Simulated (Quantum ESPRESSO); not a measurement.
# Energy of InP along an even scaling of the cell

System: InP (2 atoms in the cell).
Method: Kohn-Sham DFT of a periodic cell, PBE, SSSP 1.3 efficiency PBE, no spin polarisation (Quantum ESPRESSO 7.5).

The 7 runs differ only in the geometry, by an even scaling of the cell at fixed fractional positions. The structure derives from an entry of the Crystallography Open Database.

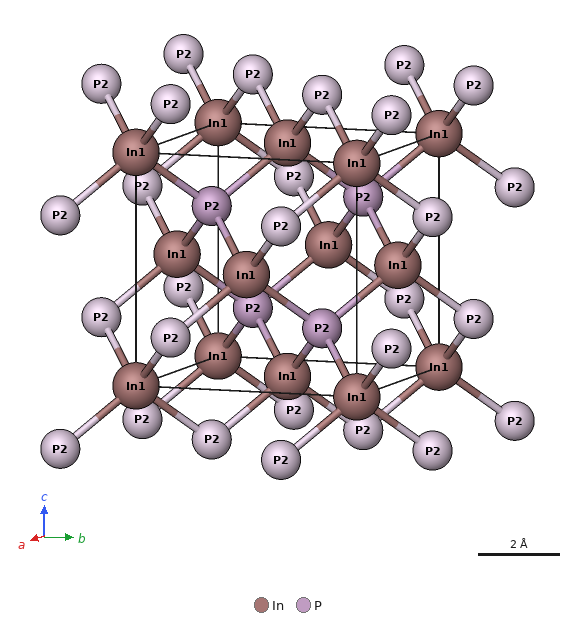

Figure 1. The structure of run 4 (ball-and-stick view of the cell 4 times as large as that of the calculation, set on its symmetry axes, seen slightly off an axis; neighbours outside the cell are drawn fainter; atoms are numbered from 1 in the order of the input).

**Input of run 4**
```
&CONTROL
  calculation = 'scf'
  prefix = 'pwscf'
  outdir = './tmp'
  pseudo_dir = './pseudo'
  tprnfor = .true.
  tstress = .true.
  disk_io = 'nowf'
/
&SYSTEM
  ibrav = 0
  nat = 2
  ntyp = 2
  ecutwfc = 55
  ecutrho = 440
  nbnd = 15
  occupations = 'smearing'
  smearing = 'fd'
  degauss = 0.00367493
/
&ELECTRONS
  conv_thr = 4d-10
  electron_maxstep = 120
  mixing_beta = 0.5
/
ATOMIC_SPECIES
In   114.8180 In.pbe-dn-rrkjus_psl.0.2.2.UPF
P     30.9738 P.pbe-n-rrkjus_psl.1.0.0.UPF
CELL_PARAMETERS angstrom
   0.0000000000    2.9305000000    2.9305000000
   2.9305000000    0.0000000000    2.9305000000
   2.9305000000    2.9305000000    0.0000000000
ATOMIC_POSITIONS crystal
In     0.0000000000    0.0000000000    0.0000000000
P      0.7500000000    0.7500000000    0.7500000000
K_POINTS automatic
8 8 8 0 0 0
```

Command:
```bash
OMP_NUM_THREADS=1 pw.x -in pw.in > pw.out
```

Run 2 differs from it as follows:
```diff
-   0.0000000000    2.9305000000    2.9305000000
-   2.9305000000    0.0000000000    2.9305000000
-   2.9305000000    2.9305000000    0.0000000000
+   0.0000000000    2.8908937935    2.8908937935
+   2.8908937935    0.0000000000    2.8908937935
+   2.8908937935    2.8908937935    0.0000000000
```

**Results, with one run withheld**

```tsv
run	volume per atom (Å³)	free energy per atom, from the lowest run given (meV)	pressure (GPa)	gap on the mesh (eV)
1	23.657	69.26	8.70	1.06
2	24.160	?	?	?
3	24.663	26.43	4.97	0.83
4	25.167	13.21	3.39	0.72
5	25.670	4.71	1.96	0.61
6	26.173	0.45	0.69	0.50
7	26.677	0.00	−0.46	0.40
```

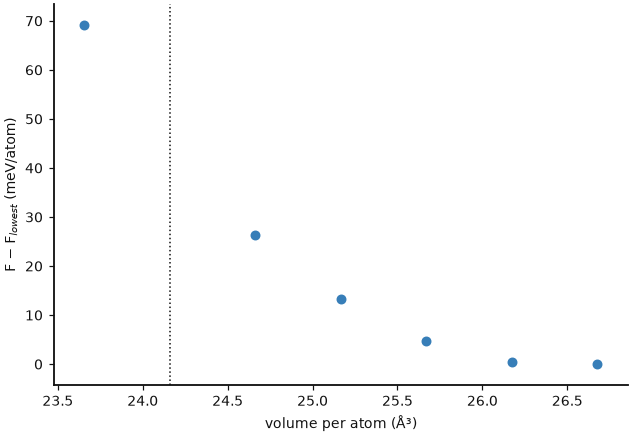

Figure 2. Free energy per atom of the runs given; the dotted line marks run 2.

Fit the runs given and predict run 2.

A cubic polynomial in V^(−2/3) (the Birch–Murnaghan form), fitted to the 6 runs given, misses them by at most 0.01 meV per atom. With x = V^(−2/3) − 0.11603 Å⁻², it reads F = 10.491 + 6190.9 x + 9.0092e+05 x² + 2.6e+06 x³ (meV per atom). At run 2 it gives 44.91 meV per atom, and the run itself gives 44.92. The slope of the fit gives a pressure −dF/dV of 6.79 GPa there, and the run prints 6.73 GPa. The two needn't agree exactly: the fit is approximate, and the printed stress carries an error of its own. The fit has its minimum at 26.487 Å³ per atom, where V d²F/dV² gives 59.5 GPa: the bulk modulus at this level, since symmetry fixes the shape and the positions. The gap on the mesh goes, without turning, from 1.06 eV in run 1 to 0.40 eV in run 7; run 2 has 0.94 eV. These are gaps of this functional on this mesh, which can miss the band edges; they aren't the measured gap.

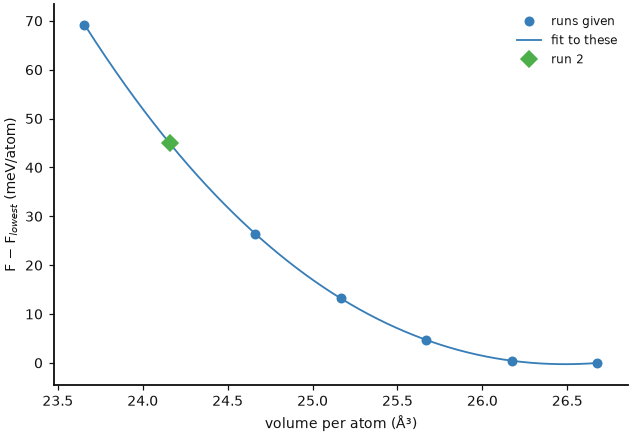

Figure 3. The fit and the withheld run.

**Some lines of the output (run 2)**
```
[...]
     number of k points=    29  Fermi-Dirac smearing, width (Ry)=  0.0037
     total energy              =    -158.88779834 Ry
     total energy              =    -158.91340731 Ry
     total energy              =    -158.91494504 Ry
     total energy              =    -158.91509833 Ry
     total energy              =    -158.91513711 Ry
     total energy              =    -158.91513807 Ry
     total energy              =    -158.91513844 Ry
     total energy              =    -158.91513845 Ry
     the Fermi energy is     7.9067 ev
!    total energy              =    -158.91513845 Ry
     The total energy is F=E-TS. E is the sum of the following terms:
     Computing stress (Cartesian axis) and pressure
          total   stress  (Ry/bohr**3)                   (kbar)     P=       67.34
```

Time and hardware: 7 timed runs behind this (PBE single point; inputs of 2 atoms) took 27 to 39 s of wall time each (median 29 s), on one thread of Arm Neoverse V2. The hosts were shared with other jobs, which can slow a run.
